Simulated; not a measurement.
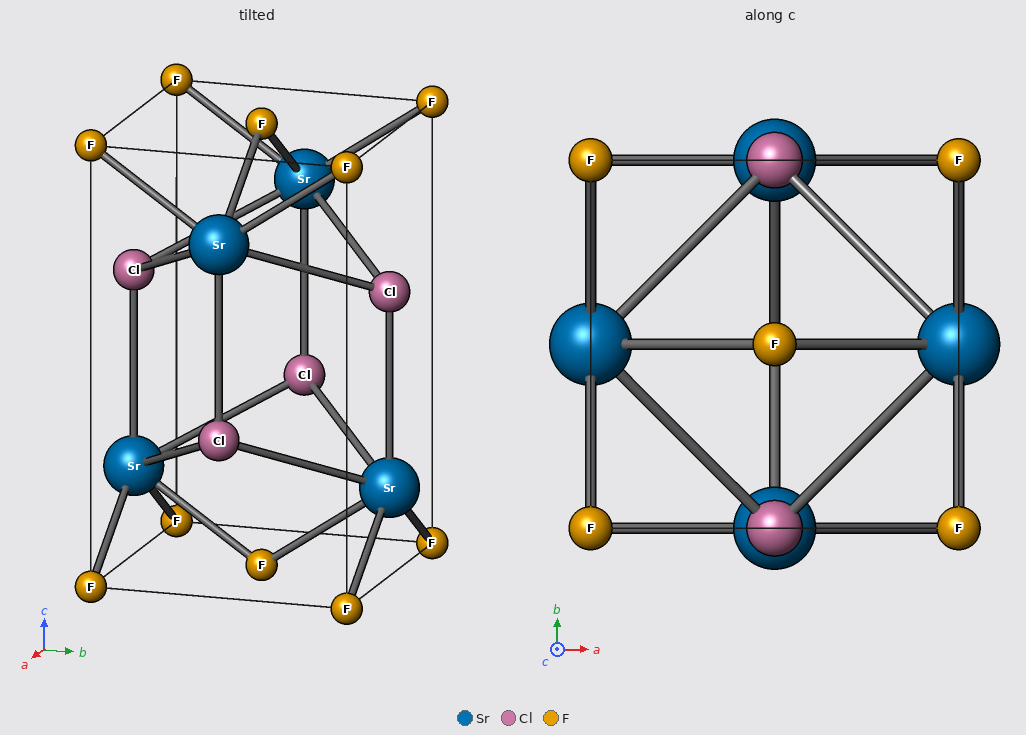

We look at a ball-and-stick model of the crystal slightly off an axis and along the c axis. One conventional unit cell is framed, with atoms on its boundary repeated.

SrClF, PbFCl type, space group P4/nmm (No. 129), a = 4.166 Å, b = 4.166 Å, c = 7.054 Å, α = 90.00°, β = 90.00°, γ = 90.00°. The structure comes from a structure as deposited in the Crystallography Open Database. Earlier steps of the study may have refined or changed the cell and positions. It went into a calculation with the program.

This one geometry was computed with an electronic-structure code (DFT, plane waves, PAW) at four levels of theory: PBE with spin-orbit coupling, PBE, PBEsol and r2SCAN.

Which level gives the highest pressure at this volume, and what does that say about its equilibrium volume?

Highest: PBE with spin-orbit coupling (0.0 GPa) and PBE (0.0 GPa), which points to the largest equilibrium volume. Lowest, with the smallest volume: PBEsol (-3.0 GPa). Levels within 0.5 GPa of each other can't be told apart.

How does the band gap change with the level of theory?

PBEsol: a gap of 5.76 eV, direct; PBE with spin-orbit coupling: a gap of 5.90 eV, direct; PBE: a gap of 5.95 eV, direct; r2SCAN: a gap of 6.52 eV, direct.

Collect the results in a table.

| level | cutoff (eV) | k-mesh of the run's cell | gap (eV) | pressure (GPa) |
| --- | --- | --- | --- | --- |
| PBE with spin-orbit coupling | 420 | 6×6×4 | 5.90 | 0.0 |
| PBE | 420 | 6×6×4 | 5.95 | 0.0 |
| PBEsol | 420 | 6×6×4 | 5.76 | -3.0 |
| r2SCAN | 500 | 6×6×4 | 6.52 | -1.7 |

Gaps are taken on the k-mesh, the band path or extra points of each run.

Wall-clock times with 6 atoms in the input: PBEsol single point, 47 s; PBE single point, 48 s; r2SCAN single point, 60 s; PBE single point with spin-orbit coupling, 86 s. They ran on one thread of Intel Xeon 6975P-C (Granite Rapids). Launch command: `dft run input.yaml --threads 1 --pin off --max-ram 2560MiB --backend cpu --events-out ev --progress --plain --runs-dir out`. Each time covers all that its run computed. The hosts were shared, and the program was a development build.
